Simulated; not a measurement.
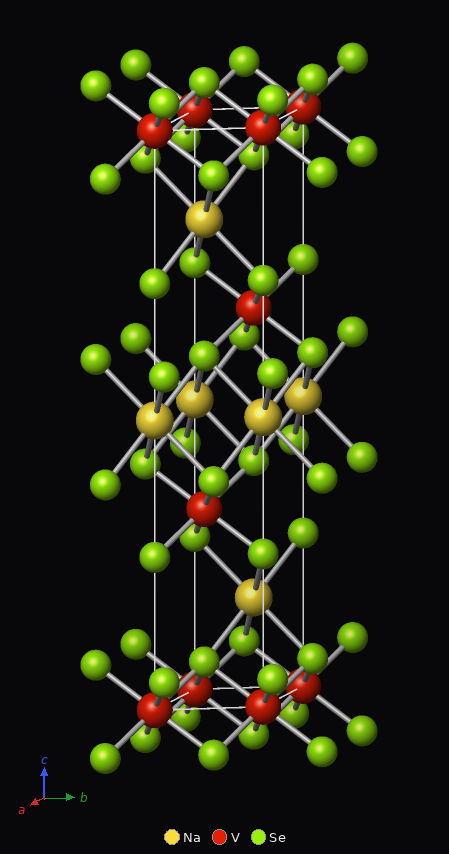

A ball-and-stick rendering, viewed slightly off an axis. Thin lines show the conventional unit cell, with boundary atoms drawn in all their periodic places. Some neighbours outside the box are added. Cell: a = 3.763 Å, b = 3.763 Å, c = 20.312 Å, α = 90.00°, β = 90.00°, γ = 120.00°.

- The material is NaVSe$_{2}$.
- The symmetry is that of R-3m (No. 166), on a rhombohedral (trigonal R) lattice.
- The arrangement is known as α-NaFeO₂ type.
- The cell has 12 atoms, namely 3 Na, 3 V, 6 Se.
- Each Na has six Se in a distorted octahedral arrangement at about 2.9 Å. Each V has six Se in an octahedral arrangement at about 2.6 Å. The coordination shell of Se holds three Na and three V in a distorted octahedral arrangement (about 2.9 Å to Na, 2.6 Å to V).
- With all bonds counted the structure is a three-dimensional framework. Leaving out the bonds to Na, what remains is VSe2 layers parallel to (001).

It goes back to a structure based on an entry of the Materials Project. Earlier steps of the study may have refined or changed the cell and positions. It was run through an electronic-structure code as a DFT input.

Time and hardware: the PBE+D3(BJ) single point behind this (4 atoms in its input) took 11 s (wall time) on 2 threads of Arm Neoverse V1, with a peak memory of 0.46 GiB. Launch command: `dft run input.yaml --threads 2 --pin off --max-ram 5120MiB --backend cpu --events-out ev --progress --plain --runs-dir out`. The host was shared, so the time is rough. The program was a development build.
